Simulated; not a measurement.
## Li2CuO2: single-point calculation (part 2 of 2)

Li2CuO2 (Immm, 5 atoms in the cell); DFT PBE+U+J, scalar-relativistic, plane waves, PAW, U = 7 eV, J = 0.7 eV on Cu atom 3 d, spin-polarised; cutoff 420 eV, 8×8×8 k-mesh, Gaussian smearing of 0.05 eV, collinear spins. The structure derives from an entry of the Crystallography Open Database. It belongs to a series of runs on one base structure; here: ferromagnetic start, free, natural orbitals of the symmetric run filled by rank.

Output, continued
```
--- Forces (eV/Å), atoms counted from 1 ---
  atom   1  Li    -0.00000000     0.00000000     0.06933046
  atom   2  Li     0.00000000     0.00000000    -0.06933046
  atom   3  Cu     0.00000000     0.00000000     0.00000000
  atom   4  O     -0.00000000     0.00000000    -0.45452043
  atom   5  O      0.00000000     0.00000000     0.45452043
  max |Σ_I F_I| component: 5.55e-17 eV/Å
--- Stress (GPa, compression-positive) ---
        5.963755      -0.000000       0.000000
       -0.000000       1.541551      -0.000000
        0.000000      -0.000000       4.180059
  P = ⅓ Tr σ = 3.8951 GPa (38.951 kbar)
--- Band table (eV; the first three rows and the last of 190) ---
  k-point 0 ↑: bands = ["-106.0841", "-63.7569", "-63.7388", "-62.8048", "-37.3520", "-37.1967", "-11.5117", "-10.5646", "-1.1258", "-0.5849", "0.6830", "1.2694", "1.5308", "2.9569", "4.0400", "4.0995", "4.7852", "4.8264", "6.0119", "9.0145", "12.5826", "16.8651", "17.2183", "18.2950"]
  k-point 1 ↑: bands = ["-106.0838", "-63.7567", "-63.7410", "-62.8047", "-37.3379", "-37.2055", "-11.4055", "-10.6069", "-1.0171", "-0.4100", "0.7340", "1.2346", "1.3671", "2.9197", "3.9950", "4.0416", "4.3777", "4.5021", "6.0119", "9.6009", "13.2864", "15.6536", "18.0575", "18.2062"]
  k-point 2 ↑: bands = ["-106.0831", "-63.7561", "-63.7464", "-62.8044", "-37.3041", "-37.2264", "-11.1345", "-10.7048", "-0.7340", "-0.0019", "0.8828", "0.8886", "1.1129", "2.8977", "3.3878", "3.5479", "4.2399", "4.4188", "5.9941", "10.3184", "14.5694", "15.3045", "17.2306", "17.3479"]
  k-point 94 ↓: bands = ["-105.2546", "-62.7011", "-62.6824", "-62.5092", "-37.3427", "-37.1904", "-11.0015", "-10.5376", "-0.2011", "1.1942", "1.7459", "1.8778", "2.9492", "3.0985", "3.2563", "4.1857", "4.6388", "5.4243", "8.6142", "10.2798", "12.7552", "16.5920", "17.6614", "18.4244"]
Occupation matrices written to [file]
--- Löwdin populations: 5 sites ---
  site symbol       q [e]    m [muB]
     0     Li      2.2843    -0.0001
     1     Li      2.2843    -0.0001
     2     Cu     17.9431     0.5442
     3      O      7.1139     0.2243
     4      O      7.1139     0.2243
  spilling = 0.007044 (of n_electrons = 37.000000)
--- Occupation matrices: 1 shell (run DFT+U table (all-electron-ortho-atomic); ε = 1.29e-4) ---
  Cu2 d_3D: site group D2h (mmm)
  Cu2 d_3D up     Tr n = 4.9681  λ = 0.978 0.994 0.998 0.999 0.999  [x2-y2 0.86 Ag(1.00) | xz 1.00 B2g(1.00) | z2 0.86 Ag(1.00) | xy 1.00 B1g(1.00) | yz 1.00 B3g(1.00)]
  Cu2 d_3D dn     Tr n = 4.4019  λ = 0.431 0.975 0.998 0.999 0.999  [xz 1.00 B2g(1.00) | x2-y2 0.85 Ag(1.00) | z2 0.85 Ag(1.00) | xy 1.00 B1g(1.00) | yz 1.00 B3g(1.00)]
  specified occupation → Cu2 d_3D up: matrix, ‖Δ‖_F = 0.0557, Tr Δ = -0.1181, displaced = 0.0590, d_λ = 0.0557; orbital distance = 0.0000
  specified occupation → Cu2 d_3D dn: matrix, ‖Δ‖_F = 0.4139, Tr Δ = -0.5019, displaced = 0.2509, d_λ = 0.4139; orbital distance = 0.0000
  Tr n, λ and their labels are of the run-group-symmetrised matrices; stabiliser: 8 of 16 elements of G0×{1,Θ} (closed), max defect 2.3e-15 at τ = 2.7e-5
```

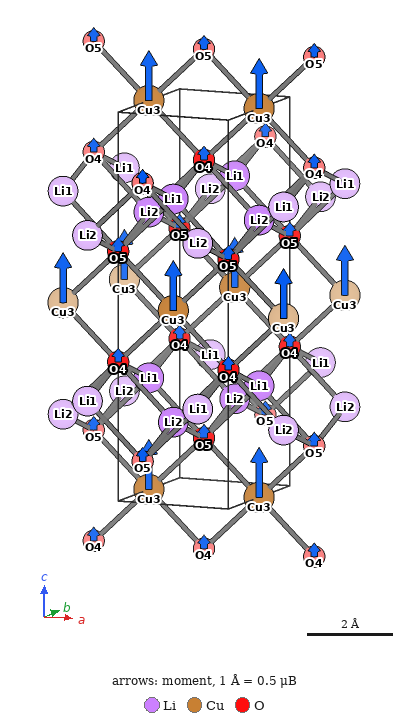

Magnetic moments of the sites as blue arrows (ball-and-stick view of the cell 2 times as large as that of the calculation, set on its symmetry axes, seen slightly off an axis; neighbours outside the cell are drawn fainter; atoms are numbered from 1 in the order of the input); small moments hardly show. The run is collinear, so the axis drawn is arbitrary. Site moments: Cu3 (0.61 μB); O4, O5 (0.17 μB). They are counted near the atoms and needn't add up to the moment of the cell.

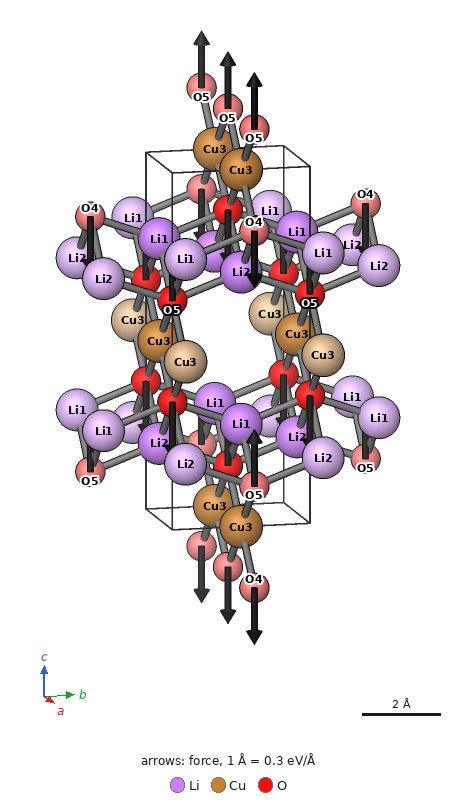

Forces on the atoms as black arrows (ball-and-stick view of the cell 2 times as large as that of the calculation, set on its symmetry axes, seen slightly off an axis; neighbours outside the cell are drawn fainter; atoms are numbered from 1 in the order of the input). The largest act on O4, O5 (0.45 eV/Å). The geometry is not a stationary point of this energy.

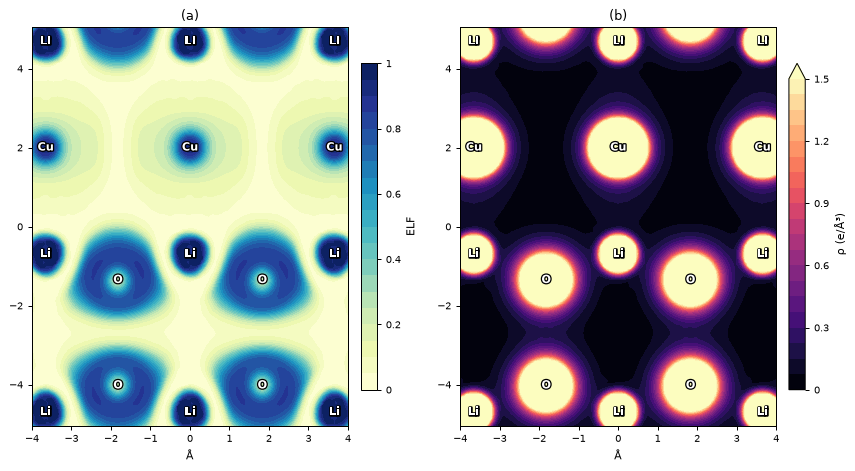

(a) electron localisation function; (b) valence electron density on the (100) plane of the conventional cell. Li–O (1.94 Å): ρ at the midpoint is about 0.4 e/Å³; the ELF is about 0.60 at the midpoint. Away from the nuclei the density in this plane falls to 0.01 e/Å³ at its lowest. The strong features right at Li and Cu lie inside the PAW spheres (semicore, d or f shells) and say nothing about bonding. The fields are those of the smooth PAW valence density.

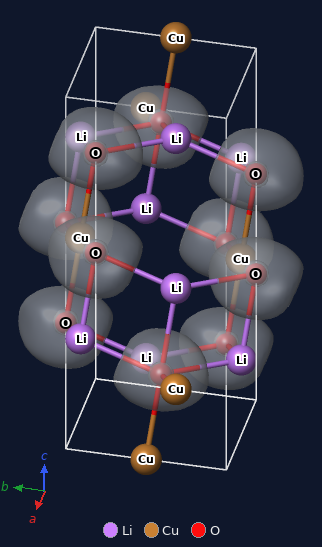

Isosurface of the electron localisation function at 0.6 (grey), seen at an oblique angle. Core shells and regions of very low density are left out. Sticks mark near contacts. The outline is the cell set on symmetry axes. Along the contacts the grid gives the following. Li–O (1.94 Å): the ELF is about 0.60 at the midpoint. Cu–O (1.96 Å): the ELF is about 0.20 at the midpoint.

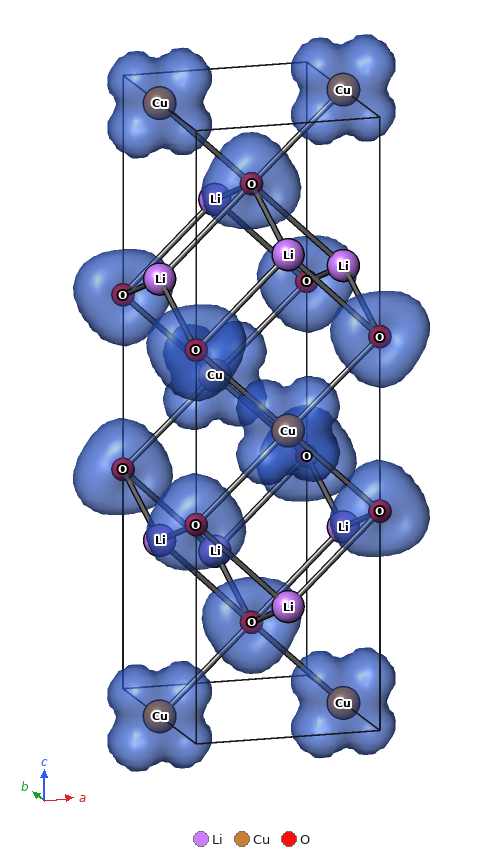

Isosurfaces of the magnetisation density (up minus down) at +0.04 (blue) and −0.04 e/Å³ (red), seen slightly off an axis. Sticks mark near contacts. The outline is the cell set on symmetry axes. The cell of the calculation (5 atoms) carries 1.0 μB net. Only one sign reaches the isovalue.

The run was set up as follows.

Input file
```yaml
crystal:
  lattice:
    - [-1.43011015, 1.82724019, 4.6887005]
    - [1.43011015, -1.82724019, 4.6887005]
    - [1.43011015, 1.82724019, -4.6887005]
  atoms:
    - { symbol: Li, position: [0.7869, 0.2869, 0.5] }
    - { symbol: Li, position: [0.2131, 0.7131, 0.5] }
    - { symbol: Cu, position: [0.5, 0.0, 0.5], spin: 1.0 }
    - { symbol: O, position: [0.3577, 0.3577, 0.0] }
    - { symbol: O, position: [0.6423, 0.6423, 0.0] }
basis:
  ecutwfc: 420
  ecutrho_ratio: 4
kpoints:
  mp_grid: { grid: [8, 8, 8] }
hamiltonian:
  xc: pbe
  hubbard:
    sites:
      - { site: 2, l: d, u: 7.0, j: 0.7, starting_ns: [{ spin: up, occupation_matrix: s2up }, { spin: down, occupation_matrix: s2down }] }
    occupation_matrices:
      s2up:
        matrix:
          - [0.97, 0.0, 0.0, 0.0, 0.0]
          - [0.0, 0.97, 0.0, 0.0, 0.0]
          - [0.0, 0.0, 0.97, 0.0, 0.0]
          - [0.0, 0.0, 0.0, 0.97, 0.0]
          - [0.0, 0.0, 0.0, 0.0, 0.97]
      s2down:
        matrix:
          - [0.97, 0.0, 0.0, 0.0, 0.0]
          - [0.0, 0.02, 0.0, 0.0, 0.0]
          - [0.0, 0.0, 0.97, 0.0, 0.0]
          - [0.0, 0.0, 0.0, 0.97, 0.0]
          - [0.0, 0.0, 0.0, 0.0, 0.97]
    ns_hold: { iters: 10 }
scf:
  occupations: { method: gaussian, width: 0.05 }
  lower_state_search: "off"
  max_iter: 150
output:
  forces: true
  stress: true
  eigenvalues: true
  populations: true
  hubbard: { sites: [{ site: 2, l: d }] }
  write_density: true
  write_potential: true
  elf: true
  volumetric_format: npy
magnetization:
  spin_polarized: true
```

Command:
```bash
dft run input.yaml --threads 4 --pin off --max-ram 6144MiB --backend cpu --events-out ev --progress --plain --runs-dir out
```

Results in brief

- outcome: converged
- space group (tolerance 0.01 Å): Immm (71)
- electrons treated: 37
- free energy: −8170.3621 eV
- Fermi energy: 7.085 eV
- gap on the k-point mesh: 1.07 eV
- net moment of the cell: 1.00 μB
- integrated absolute moment: 1.07 μB
- pressure: 3.90 GPa
- largest force (length of the vector): 0.455 eV/Å
- hardware: 4 threads of Arm Neoverse V1, 24 GiB of memory available, shared host
- wall time: 12 s (CPU time 45 s)
- peak memory: 0.55 GiB
